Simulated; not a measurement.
A point defect in HfO2. A set of calculations on one system.

Supercell: a = 8.74 Å, b = 8.74 Å, c = 8.74 Å, α = 108.93°, β = 107.56°, γ = 111.95°.

Method: DFT PBE, scalar-relativistic, plane waves, PAW.

Core electrons are frozen (PAW), so the maps are meaningful between the atoms, not at the nuclei.

### 1. The defect

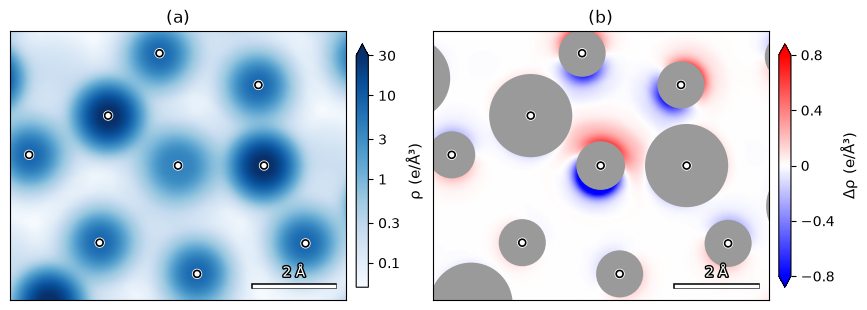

A point defect in HfO2, in a 48-site supercell (relaxed): (a) valence pseudo-density and (b) its difference from the perfect crystal, on a plane through the defect site (centre) and two of its neighbours; periodic copies of the defect may show near the edges. Circles mark nuclei; grey discs cover the cores in (b).

Host space group P2_12_12; k mesh 2×2×2, Gaussian smearing of 0.05 eV; spin-polarised. The host cell comes from a database of computed structures, not from a measurement. Periodic copies of the defect are only 8.7 Å apart, so its states may overlap. The defect started at one place with small seeded moments; other sites and spin states weren't tried.

Which defect is it: a hafnium vacancy, interstitial H or N on an oxygen site?

Answer. N on an oxygen site: the site holds an atom whose density differs from that of its host twins. Counted by group (filled d shells left out), the cell holds 1 valence electron fewer than the perfect one.

### 2. Spin

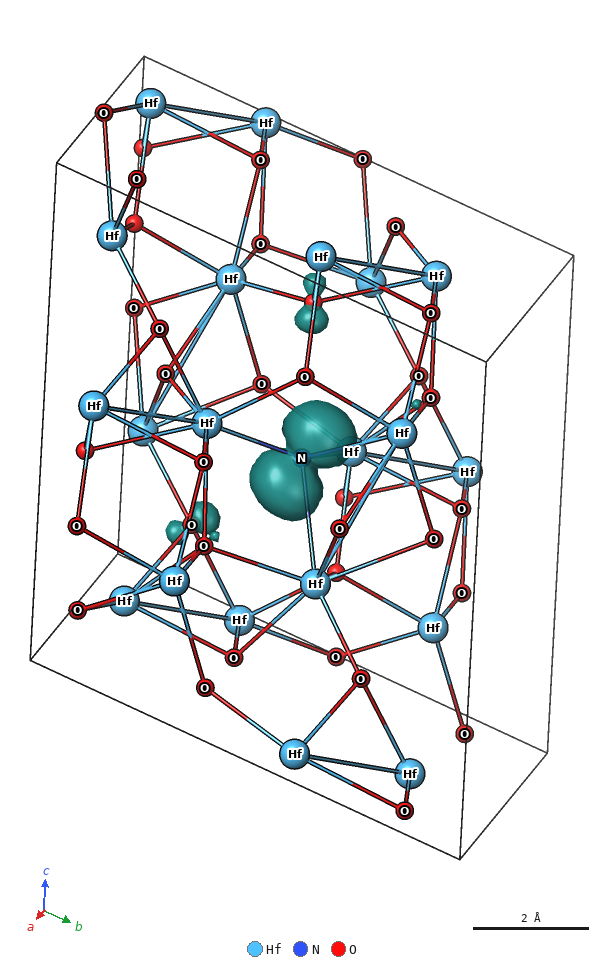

N on an oxygen site in HfO2 (48-site supercell, relaxed). Spin density (up less down): teal surfaces at +0.08, none at −0.08 e/Å³, in the supercell (defect at the centre) seen slightly off an axis.

What does the spin density show?

Answer. The supercell carries 1.0 μB. The unpaired spin is localised: about 80 % of it stands above the even share that like atoms far from the site hold, and about 65 % lies on the five atoms within 2.3 Å of the site, out of 48. The largest shares are on the N atom at the site (65 %) and two O atoms 2.7 Å from the site (10 % together). Shares are sums over atomic cells sized by the Bader volumes, so neighbours' cells catch the tails of the central atom's orbitals, and their own moments can be near zero or opposite.

### 3. States near the Fermi level

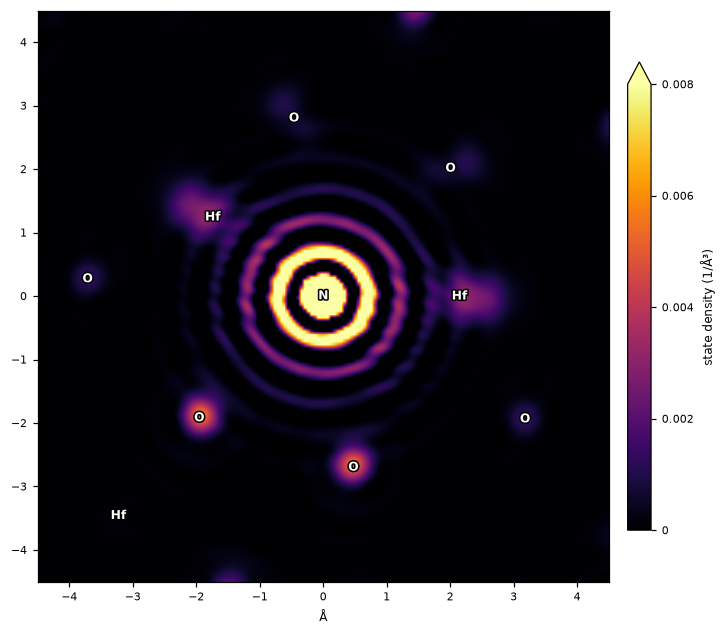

N on an oxygen site in HfO2 (48-site supercell, relaxed). Density of the Kohn–Sham states between +0.23 and +0.45 eV from the Fermi level (set midway between the highest filled and lowest empty level), scaled to one electron: a map on a plane through the defect site (centre) and two of its neighbours; periodic copies of the defect may show near the edges.

Is this a localised defect state, and where does it sit?

Answer. The state is localised: about 80 % of it stands above the even share that like atoms far from the site hold, and about 65 % lies on the five atoms within 2.3 Å of the site, out of 48. The largest shares are on the N atom at the site (55 %) and two O atoms 2.7 Å from the site (10 % together).
- Shares are sums over atomic cells sized by the Bader volumes.
- Projected on a minimal set of atomic orbitals, a measure other than the cells, its character is N 2p (55 %), O 2p (30 %) and Hf 5d (10 %).
- The window holds 1 spin-orbital, empty, all of one spin.
- The perfect supercell's gap on this k mesh is 3.9 eV (semilocal functionals narrow gaps, and a coarse mesh can miss the band edges).

### 4. Changing the charge

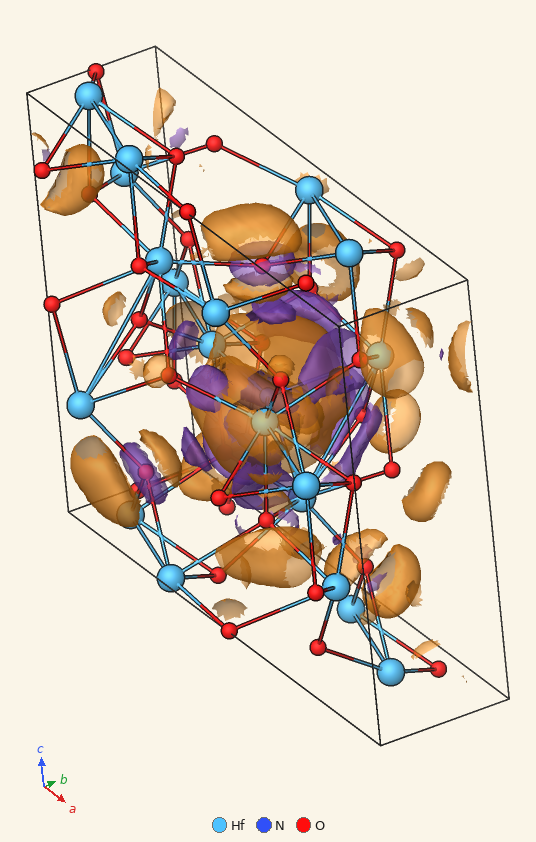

N on an oxygen site in HfO2 (48-site supercell, charge −1 at the neutral defect's positions). Change of density from the neutral defect, for each electron added, positive where density is gained: orange surfaces at +0.005 and purple ones at −0.005 1/Å³, in the supercell (defect at the centre) seen slightly off an axis (the regions close to the nuclei are left out). Cores are masked to 1.0 Å (Hf), 0.6 Å (N) and 0.6 Å (O).

Host space group P2_12_12; k mesh 2×2×2, Gaussian smearing of 0.05 eV; spin-polarised; the charge is compensated by a uniform background, with no correction for the cell's size. The host cell comes from a database of computed structures, not from a measurement. Periodic copies of the defect are only 8.7 Å apart, so its states may overlap. The defect started at one place with small seeded moments; other sites and spin states weren't tried.

Where does the charge come from or go?

Answer. The map is the change of the whole density, so it holds the host's screening as well as the carrier: about 25 % of it stands above the even share that like atoms far from the site hold, and about 30 % lies on the five atoms within 2.3 Å of the site, out of 48. The largest shares are on the N atom at the site (25 %).
Shares are sums over atomic cells sized by the Bader volumes.
The moment goes from 1.0 to 0.0 μB.
The moment changes by about one μB, so the electron added is of one spin; this alone doesn't say whether it belongs to the defect or to a host band.

Run times: 4.2 min (neutral defect), 17 s (perfect supercell), 3.2 min (state densities) and 4 min (charged defect), on 4 threads of Intel(R) Xeon(R) Platinum 8259CL CPU @ 2.50GHz (Skylake/Cascade Lake), on a shared host.
